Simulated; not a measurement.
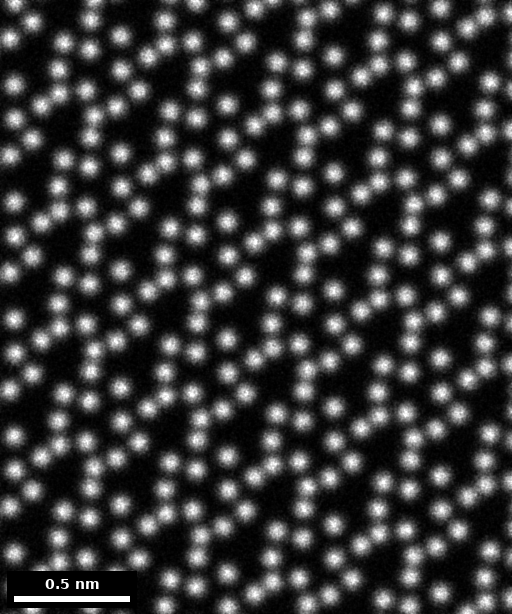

Z-contrast image of a crystal. Simulation: incoherent imaging, intensity Z^1.7 per atom, probe width 0.63 Å, thin sample. Shot noise was added.

Q: Measure the repeat of the pattern.

A: The pattern repeats on a centred rectangular net of 5.5 × 8.5 Å.

Q: What is the plane group of the image?

A: cm: mirror lines alternating with glide lines on a centred net, no rotation.

Q: How many columns does the smallest repeating cell hold, and how many levels of brightness?

A: 12 columns in the primitive cell of 23.3 Å², all of one brightness.

The crystal is Ge (P4_32_12, No. 96) seen along [111]. Structure: the geometry relaxed with DFT PBE, scalar-relativistic, plane waves, PAW.

Timing: the PBE cell relaxation behind this (12 atoms in its input) took 3.5 min (wall time) on one thread (processor not recorded). The program was a development build.
